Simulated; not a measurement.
# Run report: MnPt3, band-structure calculation (part 2 of 2)

Continued. System: MnPt3 (Pm-3m, 4 atoms in the cell). Method: DFT, LDA, PAW with the program's default frozen-core files, scalar-relativistic, spin-polarised; cutoff 420 eV, 8×8×8 k-mesh, Fermi–Dirac smearing of 0.08 eV, collinear spins. The structure derives from an entry of the Crystallography Open Database. It belongs to a series of runs on one base structure; here: exchange couplings and spin waves by the force theorem, PAW files.

Geometry of the input (Å; fractional positions):
```
3.9000  0.0000  0.0000
0.0000  3.9000  0.0000
0.0000  0.0000  3.9000
Mn 0.0000  0.0000  0.0000
Pt 0.0000  0.5000  0.5000
Pt 0.5000  0.0000  0.5000
Pt 0.5000  0.5000  0.0000
```

File magnons.tsv, continued
```
# note: magnetic_atoms are places in the list of atoms, from 0
0e0	0e0	0e0	1	0e0	1	0e0	1
0e0	0e0	1.25e-1	6	1.2622450335536307e1	1	1.2186433077539498e1	1
0e0	0e0	2.5e-1	6	2.8312763338244896e1	1	2.7334755652819556e1	1
0e0	0e0	3.75e-1	6	4.160647664968148e1	1	4.016926427161974e1	1
0e0	0e0	-5e-1	3	4.250835017506649e1	1	4.103998438295714e1	1
0e0	1.25e-1	1.25e-1	12	1.7249299715002824e1	1	1.6653457214998948e1	1
0e0	1.25e-1	2.5e-1	24	3.007933287381462e1	1	2.9040302583072208e1	1
0e0	1.25e-1	3.75e-1	24	3.884613998552773e1	1	3.750427790724605e1	1
0e0	1.25e-1	-5e-1	12	4.2348337814010655e1	1	4.0885499328332195e1	1
0e0	2.5e-1	2.5e-1	12	3.295026935516163e1	1	3.1812068315538884e1	1
0e0	2.5e-1	3.75e-1	24	3.925736546516084e1	1	3.790129842656782e1	1
0e0	2.5e-1	-5e-1	12	4.042242984839578e1	1	3.902611799486872e1	1
0e0	3.75e-1	3.75e-1	12	3.8928609127981204e1	1	3.758389831839886e1	1
0e0	3.75e-1	-5e-1	12	4.36222556202822e1	1	4.2115412196256706e1	1
0e0	-5e-1	-5e-1	3	4.302986096217692e1	1	4.1543480624763994e1	1
1.25e-1	1.25e-1	1.25e-1	8	2.0505570092810565e1	1	1.9797246256482413e1	1
1.25e-1	1.25e-1	2.5e-1	24	3.0284586634710344e1	1	2.923846626401988e1	1
1.25e-1	1.25e-1	3.75e-1	24	3.828178441459739e1	1	3.6959416868837614e1	1
1.25e-1	1.25e-1	-5e-1	12	4.447754265482088e1	1	4.294115505373889e1	1
1.25e-1	2.5e-1	2.5e-1	24	3.0036727978949695e1	1	2.8999169388942274e1	1
1.25e-1	2.5e-1	3.75e-1	48	4.036843894389974e1	1	3.8973992097998725e1	1
1.25e-1	2.5e-1	-5e-1	24	4.469388242292449e1	1	4.315002179798606e1	1
1.25e-1	3.75e-1	3.75e-1	24	4.7744692078754305e1	1	4.60954473464956e1	1
1.25e-1	3.75e-1	-5e-1	24	5.550612433156907e1	1	5.358877647202192e1	1
1.25e-1	-5e-1	-5e-1	6	5.728455732565261e1	1	5.530577706138223e1	1
2.5e-1	2.5e-1	2.5e-1	8	3.3851729136173184e1	1	3.2682388974473284e1	1
2.5e-1	2.5e-1	3.75e-1	24	5.319717167876979e1	1	5.135958196266992e1	1
2.5e-1	2.5e-1	-5e-1	12	6.000752671815989e1	1	5.793468693164384e1	1
2.5e-1	3.75e-1	3.75e-1	24	7.2110218139534e1	1	6.961931512538357e1	1
2.5e-1	3.75e-1	-5e-1	24	8.341190646121984e1	1	8.053060926671895e1	1
2.5e-1	-5e-1	-5e-1	6	9.168207628844894e1	1	8.851510264639772e1	1
3.75e-1	3.75e-1	3.75e-1	8	9.992897163511371e1	1	9.64771255158133e1	1
3.75e-1	3.75e-1	-5e-1	12	1.1418687587480272e2	1	1.1024251901898799e2	1
3.75e-1	-5e-1	-5e-1	6	1.266366083934983e2	1	1.2226220047063258e2	1
-5e-1	-5e-1	-5e-1	1	1.4189076934254993e2	1	1.3698943699112672e2	1
```

File rho_z.tsv
```
# z_ang	rho[e/angstrom^3]	rho_spin[e/angstrom^3]
# format = dft-planar-average/11
# lattice	3.900000000	0.000000000	0.000000000
# lattice	0.000000000	3.900000000	0.000000000
# lattice	0.000000000	0.000000000	3.900000000
# sites	4
# site	25	0.000000000	0.000000000	0.000000000
# site	78	0.000000000	1.950000000	1.950000000
# site	78	1.950000000	0.000000000	1.950000000
# site	78	1.950000000	1.950000000	0.000000000
0.000000	2.184427e0	3.049390e-1
0.144444	2.013258e0	2.717500e-1
0.288889	1.594430e0	1.962703e-1
0.433333	1.121129e0	1.212745e-1
0.577778	7.415093e-1	6.836506e-2
0.722222	5.081281e-1	3.660942e-2
0.866667	4.105327e-1	1.875196e-2
1.011111	4.172463e-1	9.491294e-3
1.155556	5.248328e-1	6.187744e-3
1.300000	7.593921e-1	7.143692e-3
1.444444	1.110055e0	1.004402e-2
1.588889	1.507584e0	1.275066e-2
1.733333	1.851746e0	1.453137e-2
1.877778	2.051175e0	1.547958e-2
2.022222	2.051175e0	1.547958e-2
2.166667	1.851746e0	1.453137e-2
2.311111	1.507584e0	1.275066e-2
2.455556	1.110055e0	1.004402e-2
2.600000	7.593921e-1	7.143692e-3
2.744444	5.248328e-1	6.187744e-3
2.888889	4.172463e-1	9.491294e-3
3.033333	4.105327e-1	1.875196e-2
3.177778	5.081281e-1	3.660942e-2
3.322222	7.415093e-1	6.836506e-2
3.466667	1.121129e0	1.212745e-1
3.611111	1.594430e0	1.962703e-1
3.755556	2.013258e0	2.717500e-1
```

File v_z.tsv
```
# z_ang	v_es[eV]	v_tot_up[eV]	v_tot_dn[eV]
# format = dft-planar-average/11
# xc	lda
# density_cutoff_ev	1680
# datasets	Mn=:simpson_from_first_knot:soft:shift=-2089392	Pt=:simpson_from_first_knot:soft:shift=-1952590
# lattice	3.900000000	0.000000000	0.000000000
# lattice	0.000000000	3.900000000	0.000000000
# lattice	0.000000000	0.000000000	3.900000000
# sites	4
# site	25	0.000000000	0.000000000	0.000000000
# site	78	0.000000000	1.950000000	1.950000000
# site	78	1.950000000	0.000000000	1.950000000
# site	78	1.950000000	1.950000000	0.000000000
0.000000	4.172471e0	-1.084143e1	-1.031794e1
0.144444	4.801392e0	-1.003497e1	-9.517273e0
0.288889	6.639519e0	-7.703136e0	-7.200767e0
0.433333	9.486738e0	-4.157236e0	-3.680838e0
0.577778	1.291014e1	1.003367e-2	4.384921e-1
0.722222	1.616262e1	3.876467e0	4.225006e0
0.866667	1.831111e1	6.354227e0	6.599496e0
1.011111	1.852922e1	6.517587e0	6.664618e0
1.155556	1.658107e1	4.120133e0	4.199236e0
1.300000	1.305206e1	-1.711087e-1	-1.280304e-1
1.444444	8.924649e0	-5.230286e0	-5.203913e0
1.588889	5.103278e0	-9.963150e0	-9.944298e0
1.733333	2.218662e0	-1.354928e1	-1.353351e1
1.877778	6.735566e-1	-1.546488e1	-1.545001e1
2.022222	6.735566e-1	-1.546488e1	-1.545001e1
2.166667	2.218662e0	-1.354928e1	-1.353351e1
2.311111	5.103278e0	-9.963150e0	-9.944298e0
2.455556	8.924649e0	-5.230286e0	-5.203913e0
2.600000	1.305206e1	-1.711087e-1	-1.280304e-1
2.744444	1.658107e1	4.120133e0	4.199236e0
2.888889	1.852922e1	6.517587e0	6.664618e0
3.033333	1.831111e1	6.354227e0	6.599496e0
3.177778	1.616262e1	3.876467e0	4.225006e0
3.322222	1.291014e1	1.003367e-2	4.384921e-1
3.466667	9.486738e0	-4.157236e0	-3.680838e0
3.611111	6.639519e0	-7.703136e0	-7.200767e0
3.755556	4.801392e0	-1.003497e1	-9.517273e0
```

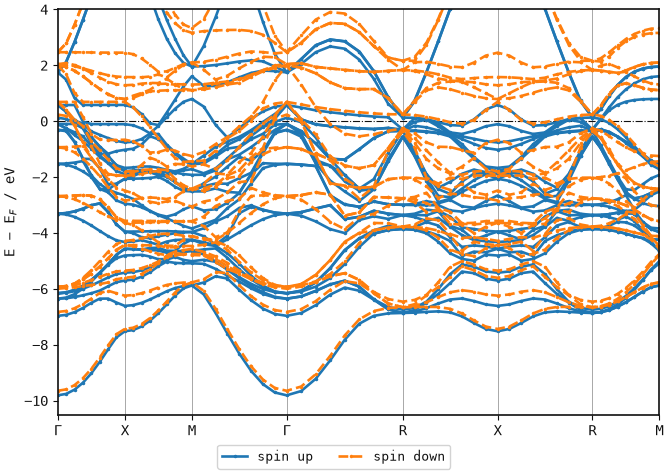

Figure 1. Band structure along Γ–X–M–Γ–R–X–R–M, with energies from the Fermi level. Bands cross the Fermi level: a metal at this level of theory.

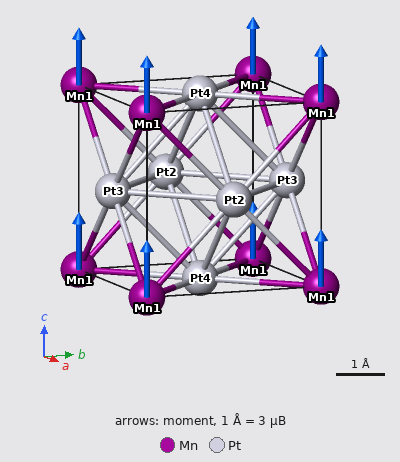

Figure 2. Magnetic moments of the sites as blue arrows (ball-and-stick view of the cell of the calculation, seen slightly off an axis; atoms are numbered from 1 in the order of the input); small moments hardly show. The run is collinear, so the axis drawn is arbitrary. Site moments: Mn1 (3.65 μB); all 3 Pt atoms (0.15 μB). They are counted near the atoms and needn't add up to the moment of the cell.

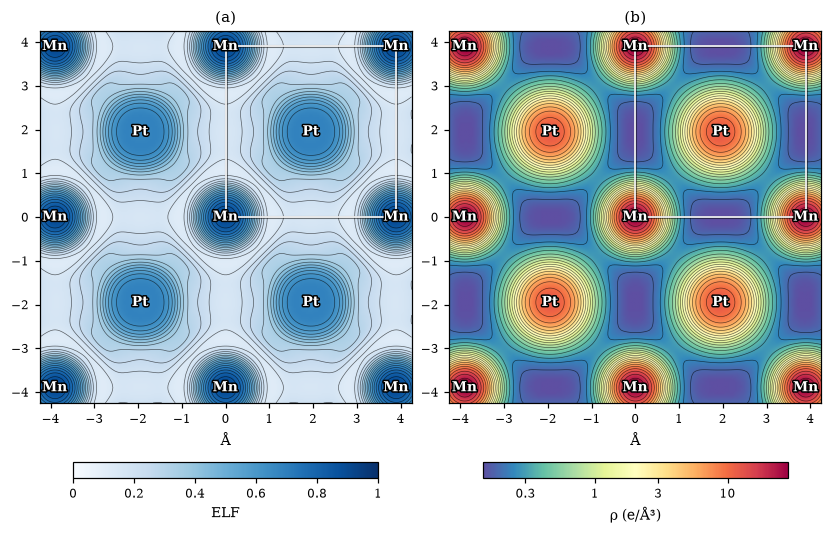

Figure 3. (a) electron localisation function; (b) valence pseudo-density on the (100) plane of the conventional cell. Mn–Pt (2.76 Å): ρ at the midpoint is about 0.31 e/Å³; the ELF is about 0.30 at the midpoint (no shared electron pair). Away from the nuclei the density in this plane falls to 0.14 e/Å³ at its lowest. The strong features right at Mn and Pt lie inside the PAW spheres (semicore, d or f shells) and say nothing about bonding. The fields are those of the smooth PAW valence density.

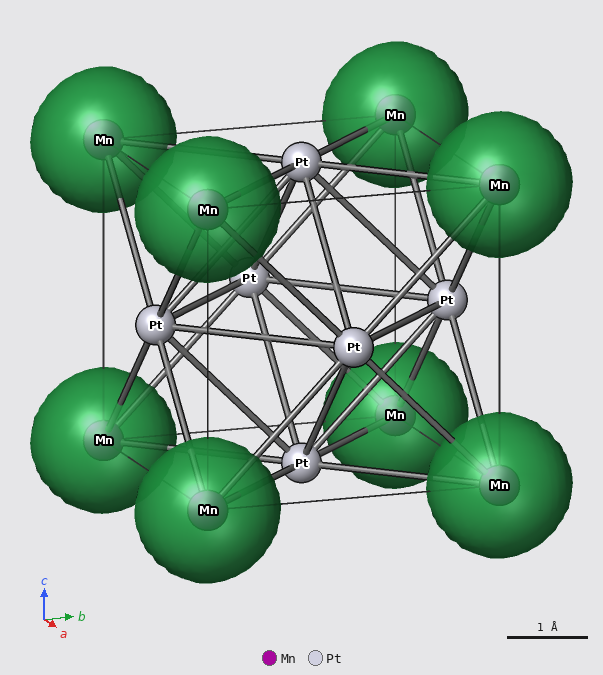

Figure 4. Isosurface of the spin density (up minus down) at +0.2 e/Å³ (green), seen slightly off an axis. Sticks mark near contacts. The outline is the cell set on symmetry axes. The cell of the calculation (4 atoms) carries 4.1 μB net.

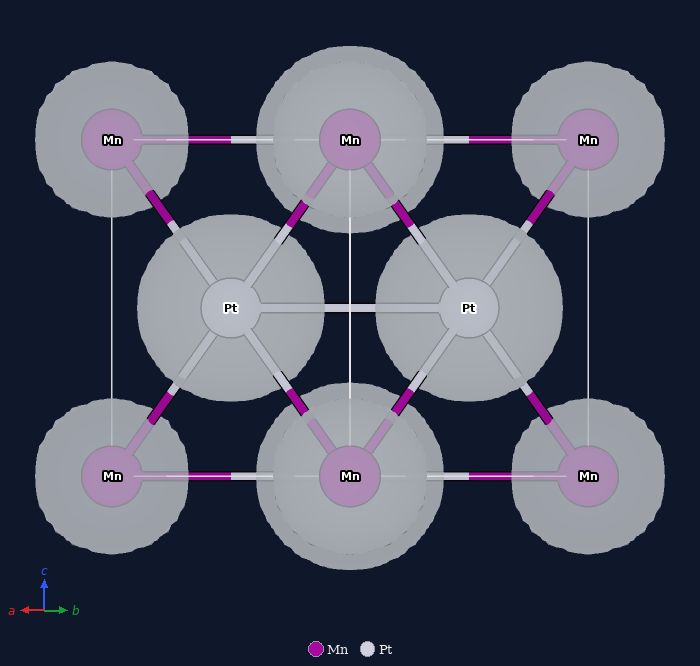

Figure 5. Isosurface of the valence charge density (pseudo) at 0.6 e/Å³ (grey), seen along [110]. Sticks mark near contacts. The outline is the cell set on symmetry axes. At this value the density breaks into separate islands; it holds about 80 % of the electrons treated as valence (semicore included). It is pinched off along the Mn–Pt (2.76 Å) and Pt–Pt (2.76 Å) contacts. On the grid the lowest density along these lines, outside the cores, is 0.28 e/Å³ (Mn–Pt, 2.76 Å) and 0.4 e/Å³ (Pt–Pt, 2.76 Å).

Results in brief

- outcome: converged
- space group (tolerance 0.01 Å): Pm-3m (221)
- electrons treated: 69
- free energy: −40577.1677 eV
- Fermi energy: 21.060 eV
- net moment of the cell: 4.14 μB
- integrated absolute moment: 4.29 μB
- electronic character: metal
- wall time: 2.1 min (CPU time 4.1 min)
- peak memory: 1.2 GiB

Notes

Spin–orbit coupling is left out, which matters for Pt.

Hardware used: 2 threads of Arm Neoverse V2. The host was shared, and the program was a development build.
